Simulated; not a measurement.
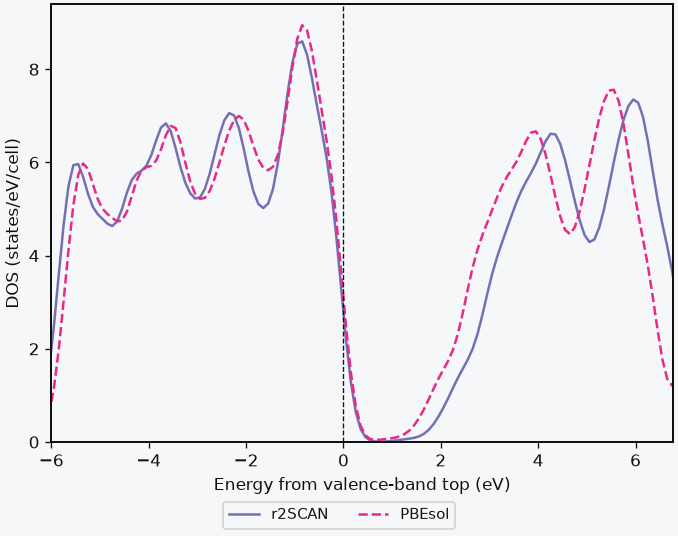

Total densities of states of Bi₂SO₂, space group Pnnm (No. 58), 10 atoms in the cell (a = 3.88 Å, b = 11.96 Å, c = 3.84 Å, α = 90.00°, β = 90.00°, γ = 90.00°), by two methods on the same cell. The DOS curves are built from the levels of the k mesh with Gaussians 0.55 eV wide, which also blur the band edges; ripples of that width can come from the mesh. Each is counted from its own valence-band top.

Q: What changes from one method to the other?

A: r2SCAN gives a gap of 1.19 eV and PBEsol gives a gap of 0.78 eV.

Settings. r2SCAN: built-in PAW, no spin polarisation, no spin-orbit coupling, 7×3×7 k mesh, 500 eV cutoff, Fermi-Dirac smearing of 0.05 eV. PBEsol: built-in PAW, no spin polarisation, no spin-orbit coupling, 7×3×7 k mesh, 420 eV cutoff, Fermi-Dirac smearing of 0.05 eV.

Gaps are the smallest over all k points computed. Spin-orbit coupling is left out, which matters for Bi. The PAW data sets were made with another functional. The cell comes from a database of computed structures, and whether it is the stable form of this composition wasn't checked.

Wall-clock times with 10 atoms in the input: PBEsol band structure, 36 s; r2SCAN band structure, 40 s. They ran on 4 threads of Arm Neoverse V2. The times give a sense of scale, and aren't a controlled comparison. The hosts were shared, and the program was a development build.
